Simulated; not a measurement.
Ga7P8 (cell with a defect)

```
Ga P
1.0
     0.00000    5.50512   -5.50512
     5.50512    5.50512    0.00000
     5.50512    0.00000   -5.50512
Ga P
7 8
Direct
  0.49889 0.00111 0.99889
  0.00111 0.49889 0.99889
  0.00111 0.00111 0.99889
  0.49889 0.49889 0.50111
  0.49889 0.00111 0.50111
  0.00111 0.49889 0.50111
  0.00000 0.00000 0.50000
  0.37668 0.37668 0.36997
  0.37560 0.87480 0.37480
  0.87480 0.37560 0.37480
  0.87480 0.87480 0.37480
  0.37668 0.37668 0.87668
  0.37668 0.86997 0.87668
  0.86997 0.37668 0.87668
  0.87480 0.87480 0.87560
```

Spin-polarised.

Theory: DFT PBE, scalar-relativistic, plane waves, PAW.

In a PAW calculation such maps are meaningful between the atoms, not at the nuclei.

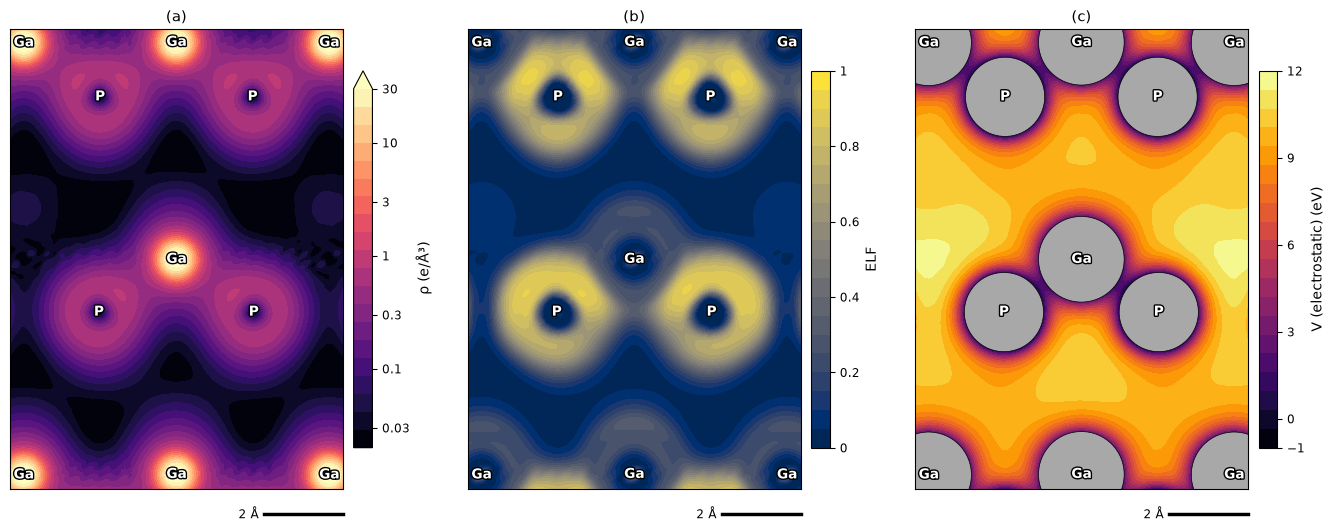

Figure 1. (a) valence electron density; (b) ELF; (c) electrostatic potential (local pseudopotential plus Hartree) felt by an electron on the (101̄) plane of the calculation cell. Grey discs cover the atomic cores in the potential map.

### What does the map show?

The plane passes through Ga and P nuclei. Ga–P (2.39 Å): ρ at the midpoint is about 0.53 e/Å³; the ELF peaks at about 0.90 in the valence shell of P, 0.9 Å from its nucleus, and is about 0.75 at the midpoint. Between the atoms the lowest density in this plane is 0.002 e/Å³. The ELF also peaks beside P, away from the bonds: lone-pair regions. Outside the cores the potential energy rises away from the atoms and is highest about 2.3 Å from the nearest atoms; its zero is arbitrary.

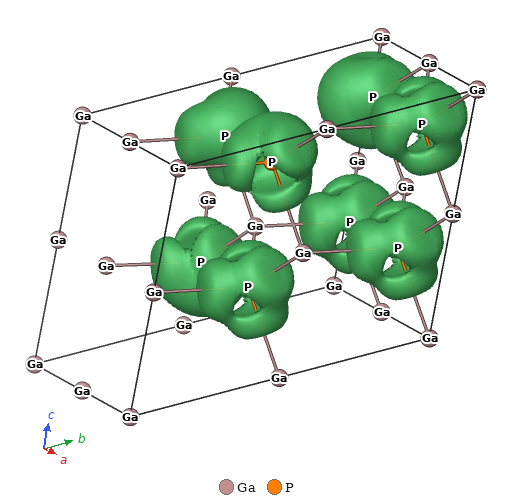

Figure 2. Isosurface of the electron localisation function at 0.75 (green), seen slightly off an axis. Only the valence region is drawn (cores and ρ < 0.01 e/Å³ removed). Sticks mark near contacts.

### Identify the bonds, lone pairs and shells in this picture.

The ELF exceeds this value in eight regions on P in which the atom's valence shell and bonds are merged, counted in one cell of 15 atoms. Regions shared between cells count once.

### Does the calculation give a band gap?

It has no gap at the Fermi level in this calculation.

Timing: the PBE relaxation behind this (15 atoms in its input) took 2 min (wall time) on 4 threads of AMD EPYC (Zen 3), with a peak memory of 0.98 GiB. Command: `dft run input.yaml --threads 4 --pin off --max-ram 10240MiB --backend cpu --events-out ev --progress --plain --runs-dir out`. The host was shared with other jobs. The program was a development build.
